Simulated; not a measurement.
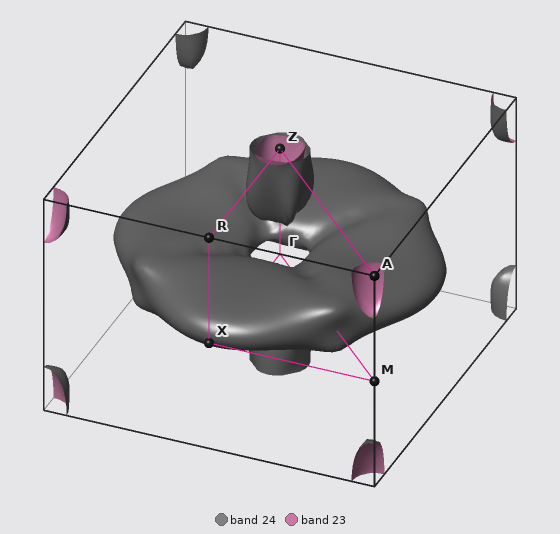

Constant-energy surfaces of ZrO₂ in space group P4_2/nmc, 0.10 eV below the valence-band maximum (one colour a band).

Method: DFT PBE, scalar-relativistic, plane waves, PAW; levels and slopes on a dense k mesh at the converged density. No spin polarisation. k mesh for the levels: 26×26×20. Cell and positions as given, without relaxation (residual pressure 5 GPa).

Masses come from a second pass at points close to the extrema; at the energies drawn a band may no longer be parabolic.

Describe the band extrema that these surfaces surround.

Band 24 forms the valence edge; band 23 begins 0.03 eV lower (at Z). Within this energy: four equivalent maxima on the M–Γ line, nearly flat in one direction, with masses 0.69 and 2.46 mₑ across; one maximum at Z, 0.03 eV below the edge, two bands meeting there; one maximum at A, 0.04 eV below the edge, two bands meeting there.

And the gap?

The gap is indirect, 4.01 eV at this level of theory (semilocal functionals give gaps that are too small, and can reorder valleys that lie close). Another valley lies within 0.05 eV of an edge.

Where one band's surface lies inside another's, the outer one hides all or part of it.

Spin-orbit coupling, left out here, can change the gap, its kind, the place of the band edges and the masses, since the compound holds Zr.

Time and hardware: the run behind this (6 atoms in its input) took 29 s of wall time on 2 threads of Intel Xeon 6975P-C (Granite Rapids), with a peak memory of 1.2 GiB. Launch command: `dft run input.yaml --threads 2 --pin off --max-ram 5120MiB --backend cpu --events-out ev --progress --plain --runs-dir out`. The host was shared, and the program was a development build.
